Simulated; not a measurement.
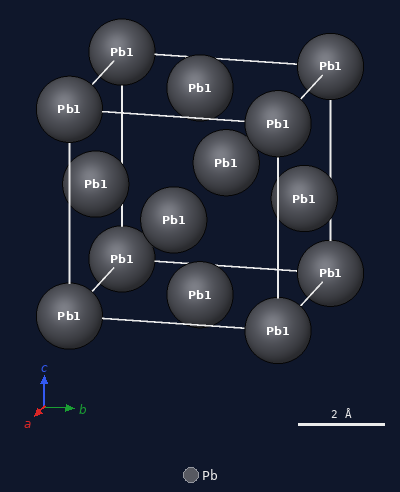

The input geometry (spheres-only view of the cell 4 times as large as that of the calculation, set on its symmetry axes, seen slightly off an axis; atoms are numbered from 1 in the order of the input). An atom can appear more than once, as a periodic image.

## Run report: Pb, band-structure calculation

- system: Pb (1 atom in the cell)
- method: DFT r2SCAN, scalar-relativistic, plane waves, PAW, no spin polarisation

The structure derives from an entry of the Crystallography Open Database. Figures and captions count atoms from 1; the log counts them from 0 in places.

## Output
```
scf.n_extra_bands = 6 over 7 filled bands (N_el = 14.0): the run solves 13 bands
Engine: dft, aarch64-unknown-linux-gnu
Pseudopotentials: kind: paw
Pseudopotential: Pb, paw, valence charge 14, recommended cutoff 500 eV (meta_gga), Pb.paw
Functional definition: r2SCAN
  parameter k0 = 0.174
  parameter k1 = 0.065
  parameter a1 = 4.9479
  exchange = r2scan_x(k0 = k0, k1 = k1, a1 = a1)
  correlation = r2scan_c
Crystal: 1 atoms, lattice volume = 32.044 Å³
Basis set: ecut = 500 eV, 869 PW (Γ), exchange–correlation on 108×108×108 points (64 copies of the dense FFT grid, shifted against one another)
Bands: 13, of which v1, the nominal top of the filled ones, is band 7 counted from 1 (6 counted from 0)
Symmetry: 48 space group operations
Space group: Fm-3m (ITA 225), of the structure as read, at distance tolerance 3.2e-5 Å
k-points: 104 of 2744
Non-local potential: Pb, projectors of the file, l = 0: 2, l = 1: 2, l = 2: 2, l = 3: 2
PAW form: soft (Blöchl's): semilocal exchange-correlation on the pseudo side does not see the compensation charge
PAW frozen core: Pb, regenerated for the run's functional (the file was generated under x = pbe(κ = 0.804, μ = 0.2195149727645171), c = pbe(β = 0.06672455060314922))
PAW one-centre angular grid: Pb, 590 points (default); XC on 160 Gauss nodes
Initial density: superposition of atomic densities (neutral atoms: chi_scale 0, normalization atom), corrected by the library's trained network
Initial wavefunctions: pseudopotential atomic-orbital guess
Functional: x = r2scan, c = r2scan; τ floored in thin density (d = 2e-4 eV/Å³)
SCF iter   1: F=—  HF=-11920.859257 eV  |F-HF|=—  |Δ(HF+E_count)|=         —  Δρ=6.26e-3  dr2=9.11e-3  dr2_τ=4.62e-4  ethr=1.77e-3  ⟨swp⟩=6.1  Hψ=8918  notcnv=0  defer=11
preconditioner: auto → none  [metal: Δε(μ)=0.026 eV  Ē_g=23.456 eV  σ=0.100 eV  W_gap=0.14  n_scr=8 (ndim 8)  ℏωp=24.5 eV  f_vac=0.000  D(μ)=0.49/eV (n_scr^D=0)  sad-step TF]
SCF iter   2: F=—  HF=-11920.857593 eV  |F-HF|=—  |Δ(HF+E_count)|=   1.66e-3  Δρ=2.95e-3  dr2=2.12e-3  dr2_τ=5.33e-5  ethr=6.51e-5  ⟨swp⟩=2.7  Hψ=3025  notcnv=0  defer=73
SCF iter   3: F=—  HF=-11920.857178 eV  |F-HF|=—  |Δ(HF+E_count)|=   4.15e-4  Δρ=2.98e-4  dr2=2.65e-5  dr2_τ=2.14e-6  ethr=1.52e-5  ⟨swp⟩=2.1  Hψ=1866  notcnv=0  defer=73
SCF iter   4: F=—  HF=-11920.857240 eV  |F-HF|=—  |Δ(HF+E_count)|=   6.19e-5  Δρ=1.28e-4  dr2=4.36e-6  dr2_τ=1.61e-7  ethr=1.89e-7  ⟨swp⟩=2.3  Hψ=1768  notcnv=0  defer=73
SCF iter   5: F=—  HF=-11920.857241 eV  |F-HF|=—  |Δ(HF+E_count)|=   1.52e-6  Δρ=2.57e-5  dr2=1.37e-7  dr2_τ=7.72e-9  ethr=3.11e-8  ⟨swp⟩=2.1  Hψ=1849  notcnv=0  defer=73
SCF iter   6: F=-11920.857242 eV  HF=-11920.857242 eV  |F-HF|=5.06e-10  |Δ(HF+E_count)|=   2.39e-7  Δρ=3.43e-6  dr2=2.21e-9  dr2_τ=3.99e-11  ethr=7.14e-10  ⟨swp⟩=13.5  Hψ=8986  notcnv=0
SCF 1 converged in 6 iterations: F = -11920.857242 eV  dr2 = 2.21e-9
  greatest PAW one-centre occupation: 0.977 electrons in one spin orbital (limit 2), on the Pb atom at site 0 (counted from 0), in its partial waves of l = 2
```

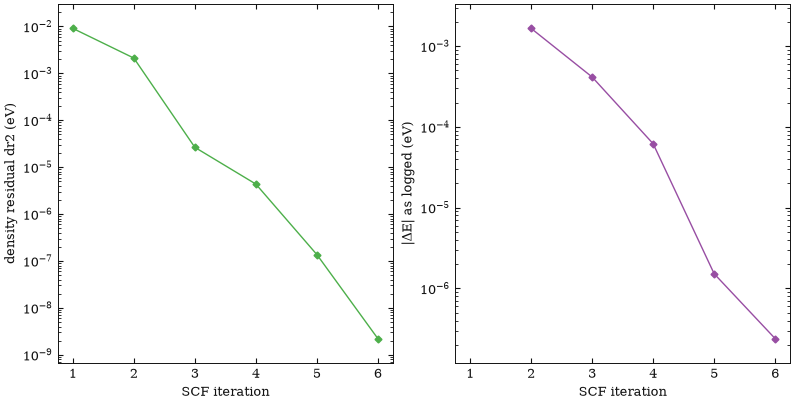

Convergence of the self-consistent field: density residual dr2 and size of the energy change against the SCF iteration. The residual falls at every step.

```
NSCF: frozen V_eff on 86 k-points
NSCF: frozen V_eff on 286 k-points
SCF converged after 6 iterations
Free energy (F): -11920.857242 eV
Harris-Foulkes:  -11920.857242 eV  (|F-HF|=5.06e-10)
Internal energy: -11920.854707 eV  (E = F + TS)
E sigma→0 (E₀):  -11920.855974 eV
Entropy (-TS):   -0.002535 eV (-2.535 meV/atom)
Fermi energy:    10.116834 eV
--- Per-component energies (eV) ---
  E_band       = -55.940524
  E_kinetic    = 287.834768
  E_local      = -1053.823570  (includes V_loc(G=0)·N_el)
  E_nonlocal   = 350.300894
  E_hartree    = 418.537928
  E_xc         = -207.750751
  E_vxc        = -144.657160  (∫ρ·V_xc dr)
  E_paw        = -10433.697869  (= ΣΔE_a)
  E_vpaw       = -343.422073  (= ΣTr[D̂ρ^β])
  E_aug_tail   = 0.000019  (compensation charges beyond the density's cutoff)
  E_vtau       = 10.752235  (kinetic-family band-sum trace: ∫τ·v_τ [+ j·A + Jᵃ·Aᵃ] dr)
  E_ewald      = -1283.221628
  E_core_change = 0.965502  (= ΣΔE_core)
  E_smearing   = -0.002535  (= −TS)
  E_closure    = 0.000000  (closes the sum)
  Σ components = -11920.857242   (vs F -11920.857242, Δ=0.00e0)
--- Forces (eV/Å), atoms counted from 1 ---
  atom   1  Pb    -0.00000000     0.00000000     0.00000000
  max |Σ_I F_I| component: 7.81e-32 eV/Å
--- Stress (GPa, compression-positive) ---
       -1.130693       0.000000       0.000000
        0.000000      -1.130693       0.000000
       -0.000000      -0.000000      -1.130693
  P = ⅓ Tr σ = -1.1307 GPa (-11.307 kbar)
--- Band table (eV; the first three rows and the last of 104) ---
  k-point 0: bands = ["-7.6313", "-7.6313", "-7.6313", "-7.5076", "-7.5076", "-1.8117", "17.3814", "17.3814", "17.3814", "20.4102", "21.6762", "22.7947", "22.7947"]
  k-point 1: bands = ["-7.6313", "-7.6246", "-7.6246", "-7.5080", "-7.5080", "-1.7142", "16.2422", "17.2597", "17.2597", "20.1121", "22.2128", "23.0105", "23.0105"]
  k-point 2: bands = ["-7.6318", "-7.6094", "-7.6094", "-7.5053", "-7.5053", "-1.4220", "14.1141", "16.9498", "16.9498", "19.7502", "23.1507", "23.4875", "23.4875"]
  k-point 103: bands = ["-7.6214", "-7.6212", "-7.5271", "-7.4586", "-7.3522", "3.1461", "8.2702", "9.2776", "10.5616", "20.5685", "21.4620", "23.7439", "23.8992"]
--- Löwdin populations: 1 site ---
  site symbol       q [e]
     0     Pb     13.9639
  spilling = 0.002578 (of n_electrons = 14.000000)
--- Bader charges: 1 site ---
  site symbol  charge [e]  shift [e]
     0     Pb      0.0000     0.0000
  estimated error of the sums over rays = 4.1e-7 e
```

## File populations.tsv
```
# site	symbol	l	j	q
# orbitals = lowdin
# n_electrons = 14.000000
# spilling = 0.002578
0	Pb	0_6S	-	1.844261
0	Pb	1_6P	-	2.128676
0	Pb	2_5D	-	9.990974
```

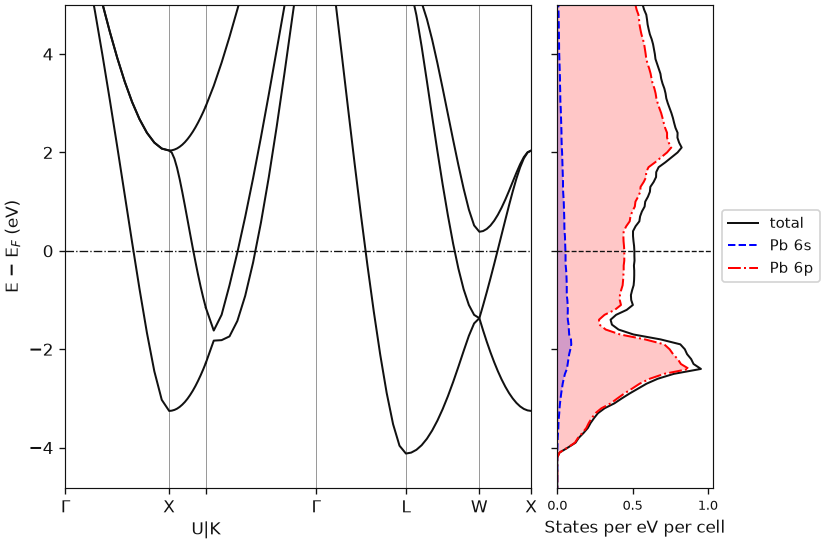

Band structure along Γ–X–U|K–Γ–L–W–X and density of states (projected on Löwdin-orthogonalised atomic shells), with energies from the Fermi level. Bands cross the Fermi level: a metal at this level of theory.

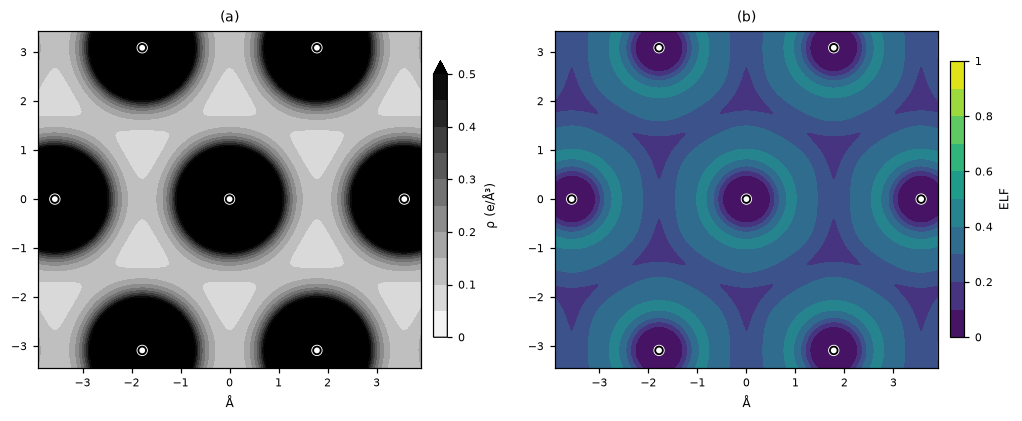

(a) valence electron density; (b) electron localisation function on the (111) plane of the conventional cell. Circles mark the nuclei in the plane (Pb). The section cuts through Pb sites. Pb–Pb (3.57 Å): ρ is about 0.11 e/Å³ halfway; the ELF is about 0.20 at the midpoint; no shared electron pair. Away from the nuclei the density in this plane falls to 0.08 e/Å³ at its lowest. The plotted fields are those of the smooth pseudo-waves, so they aren't physical inside the PAW spheres.

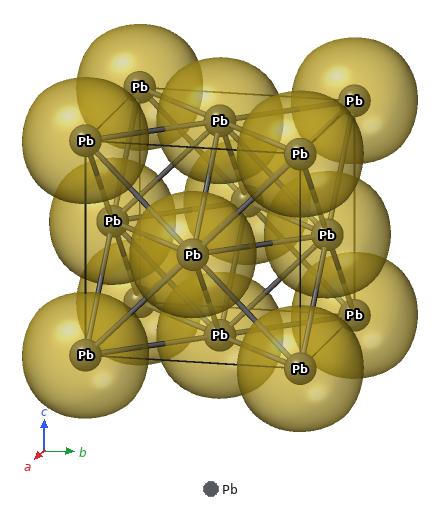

Isosurface of the valence electron density at 0.15 e/Å³ (yellow), seen slightly off an axis. Sticks mark near contacts. The outline is the cell set on symmetry axes. At this value the density breaks into separate islands; it holds about 85 % of the electrons treated as valence (semicore included). It is pinched off along the Pb–Pb (3.57 Å) contacts. On the grid the lowest density along these lines, outside the cores, is 0.11 e/Å³ (Pb–Pb, 3.57 Å).

The run was set up as follows.

## Input
```yaml
crystal:
  lattice:
    - [0.0, 2.5209979029, 2.5209979029]
    - [2.5209979029, 0.0, 2.5209979029]
    - [2.5209979029, 2.5209979029, 0.0]
  atoms:
    - { symbol: Pb, position: [0.0, 0.0, 0.0] }
basis:
  ecutwfc: 500
kpoints:
  mp_grid: { grid: [14, 14, 14] }
  band_path:
    path:
      - [[0.0, 0.0, 0.0], [0.5, 0.0, 0.5], [0.625, 0.25, 0.625]]
      - [[0.375, 0.375, 0.75], [0.0, 0.0, 0.0], [0.5, 0.5, 0.5], [0.5, 0.25, 0.75], [0.5, 0.0, 0.5]]
    npoints: 14
hamiltonian:
  xc: r2scan
scf:
  occupations: { method: gaussian, width: 0.1 }
  n_extra_bands: 6
output:
  forces: true
  stress: true
  eigenvalues: true
  populations: true
  dos: { projected: true, de: 0.02, nscf_kmesh: { grid: [21, 21, 21] } }
  bader: true
  write_density: true
  write_potential: true
  elf: true
  volumetric_format: npy
```

Command:
```bash
dft run input.yaml --threads 1 --pin off --max-ram 2560MiB --backend cpu --events-out ev --progress --plain --runs-dir out
```

## Results in brief

| quantity | value |
| --- | --- |
| outcome | converged |
| space group (tolerance 0.01 Å) | Fm-3m (225) |
| electrons treated | 14 |
| free energy | −11920.8572 eV |
| Fermi energy | 10.117 eV |
| gap on the k-point mesh | none (metallic) |
| pressure | −1.13 GPa |
| largest force (length of the vector) | under 0.001 eV/Å |
| hardware | 1 thread of Arm Neoverse V1, 24 GiB of memory available, shared host |
| wall time | 20 s |
| peak memory | 0.42 GiB |

## Remarks

Spin–orbit coupling is left out, which matters for Pb.
